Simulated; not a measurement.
System: GeS (slab), 8 atoms in the cell, bilayer, upper layer turned by 180 degrees and shifted by (0.5, 0.5). Starting structure of the relaxation:

```xyz
8
Lattice="3.6889 0.0000 0.0000 0.0000 4.2794 0.0000 0.0000 0.0000 42.8162" Properties=species:S:1:pos:R:3 pbc="T T T"
Ge    2.7666    2.6861   17.2041
S     0.9222    0.0529   17.4011
S     2.7666    2.1926   19.5610
Ge    0.9222    0.5464   19.7581
Ge    2.7666    3.7329   23.0581
S     0.9222    2.0868   23.2552
S     2.7666    4.2265   25.4151
Ge    0.9222    1.5933   25.6122
```

Method: DFT PBE+D3(BJ), scalar-relativistic, plane waves, PAW, no spin polarisation, 8×6×1 k mesh, 420 eV cutoff, Gaussian smearing of 0.02 eV.

What does the calculation give for the electronic structure? The path is Γ–X–S–Y–Γ–S.

The bands leave a gap. The gap along this path is 1.46 eV, from the valence-band top between Y and Γ to the conduction-band bottom at Γ; the smallest direct gap, at Γ, is only slightly larger at 1.50 eV. The direct gaps are 1.50 eV at Γ, 1.96 eV at Y and 2.78 eV at X.

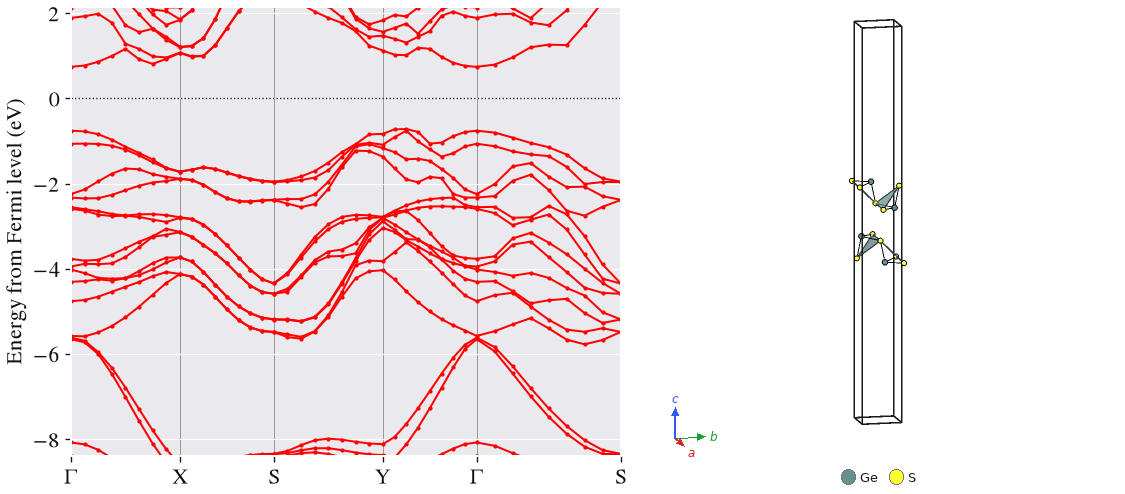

Band structure, beside the structure. Energies are counted from the Fermi level.

Run time: the PBE+D3(BJ) relaxation behind this (8 atoms in its input) needed 89 s on 2 threads of AMD EPYC 9R45 (Zen 5), with a peak memory of 1.4 GiB. The command was `dft run input.yaml --threads 2 --pin off --max-ram 5120MiB --backend cpu --events-out ev --progress --plain --runs-dir out`. The host was shared, so the time is rough. The program was a development build.
